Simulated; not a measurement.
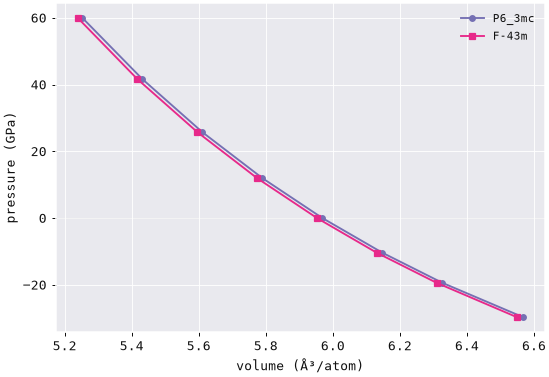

The figure shows the pressure against volume, with one curve for each structure, for BN.

Computed with an electronic-structure code: third-order Birch-Murnaghan fit to density functional energies at scaled volumes of the given relaxed cell, shape and atoms relaxed at each volume (as far as symmetry leaves them free); energies count from the fitted minimum; plane waves with PAW datasets, Γ-centred k mesh. Level: PBE, no spin polarisation.

| setting | value |
| --- | --- |
| wave cutoff | 420 eV |
| occupations | Gaussian |
| smearing width | 0.02 eV |

Settings that differ: P6_3mc: k mesh 12×12×6; F-43m: k mesh 12×12×12.

Question: Order the curves by fitted equilibrium volume, smallest first.

Answer: F-43m 5.953, P6_3mc 5.969 Å³/atom.

Question: For P6_3mc: what does the pressure do across the range?

Answer: It falls from 59.96 GPa at volume 5.253 Å³/atom to −29.63 GPa at 6.566 Å³/atom, and changes sign near 5.97 Å³/atom.

Question: For F-43m: read off the course of the pressure.

Answer: It falls from 59.98 GPa at volume 5.239 Å³/atom to −29.65 GPa at 6.548 Å³/atom, and changes sign near 5.95 Å³/atom.

Time and hardware: 16 of the runs behind this (inputs of 2 to 4 atoms) took 0.96 to 8.7 s of wall time each (median 6 s), on one thread of Arm Neoverse V1 or Arm Neoverse V2. The hosts were shared with other jobs. The program was a development build.
